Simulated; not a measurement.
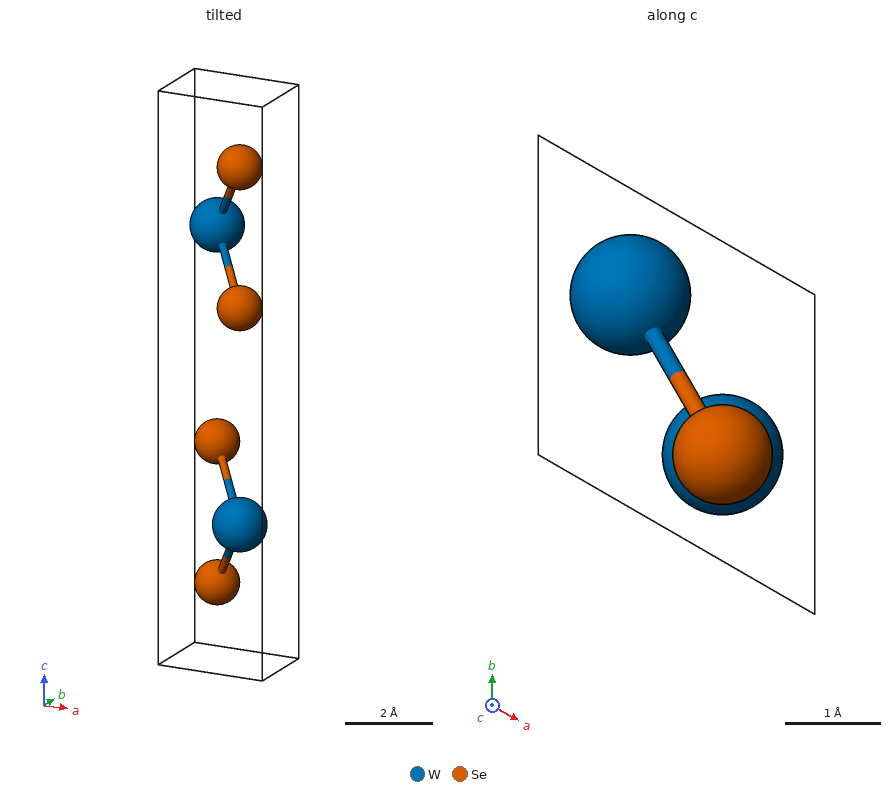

The crystal in a ball-and-stick representation, seen slightly off an axis and along the c axis. Atoms at the boundary of the conventional unit cell (the box) are drawn once for each face, edge or corner they touch.

WSe2, 2H molybdenite (MoS₂) type, space group P6_3/mmc (No. 194), a = 3.363 Å, b = 3.363 Å, c = 13.402 Å, α = 90.00°, β = 90.00°, γ = 120.00°. The initial geometry was a structure listed in the Materials Project. The cell was then strained or its atoms displaced on purpose. It was run through an electronic-structure code as a DFT input.

This one geometry was computed with an electronic-structure code (DFT, plane waves, PAW) at three levels of theory: PBE, r2SCAN and HSE06.

Q: Which level gives the highest pressure at this volume, and what does that say about its equilibrium volume?

A: Highest: PBE (0.0 GPa), which points to the largest equilibrium volume. Lowest, with the smallest volume: HSE06 (-4.1 GPa). Levels within 0.5 GPa of each other can't be told apart.

Q: How does the band gap change with the level of theory?

A: PBE: a gap of 1.00 eV, indirect; r2SCAN: a gap of 1.07 eV, indirect; HSE06: a gap of 1.42 eV, indirect.

Q: Collect the results in a table.

A:
| level | cutoff (eV) | k-mesh of the run's cell | gap (eV) | pressure (GPa) |
| --- | --- | --- | --- | --- |
| PBE | 420 | 12×12×2 | 1.00 | 0.0 |
| r2SCAN | 500 | 12×12×2 | 1.07 | -2.1 |
| HSE06 | 420 | 6×6×2 | 1.42 | -4.1 |

Gaps are taken on the k-mesh, the band path or extra points of each run.

Wall-clock times with 6 atoms in the input: PBE single point, 4.1 s; r2SCAN single point, 11 s; HSE06 single point, 1.9 min. They ran on 4 threads of Arm Neoverse V1. Launch command: `dft run input.yaml --threads 4 --pin off --max-ram 5529MiB --backend cpu --events-out ev --progress --plain --runs-dir out`. Each time covers all that its run computed. The hosts were shared, and the program was a development build.
